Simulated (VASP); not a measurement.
```
La O
1.0
     6.37027    0.00000    0.00000
    -3.18514    5.51682    0.00000
     0.00000    0.00000    3.28989
La O
2 3
Direct
  0.66667 0.33333 0.49810
  0.33333 0.66667 0.50190
  0.50461 0.00000 0.00000
  0.00000 0.50461 0.00000
  0.49539 0.49539 0.00000
```

Space group P321; a structure from a database of computed crystals, not necessarily the ambient phase.

The calculation used Kohn-Sham DFT of a periodic cell, PBE, VASP PAW PBE potentials, recommended in VASP 6.6.1.

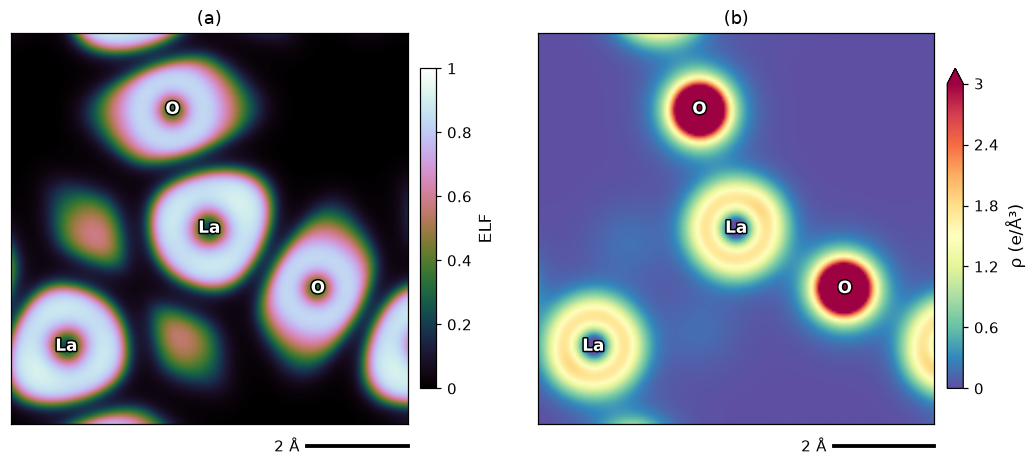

La2O3. (a) electron localisation function; (b) valence pseudo-density on the (111) plane of the conventional cell.

The density is the valence pseudo-density of a PAW calculation; it isn't the true density close to the nuclei.

Describe what can be read from this map.

Answer.
- The plane passes through La and O nuclei.
- La–O (2.47 Å): ρ at the midpoint is about 0.41 e/Å³; the ELF is about 0.20 at the midpoint; a closed-shell, largely ionic contact.
- The density dies away to nearly zero in the voids.
- The features right at La lie inside the PAW spheres, where the map follows smoothed inner orbitals and isn't to be read closely.

Does the calculation give a band gap?

Answer. It is gapped, with a Kohn–Sham gap of 1.6 eV on the k-point mesh, an upper bound to the gap of this method.

The VASP run behind this (5 atoms in its input) needed 2.1 min (wall time) on one MPI rank of AMD EPYC 7R43 (Zen 3). The command was `mpirun -np 1 vasp_std > vasp.out`. The host was shared with other jobs.
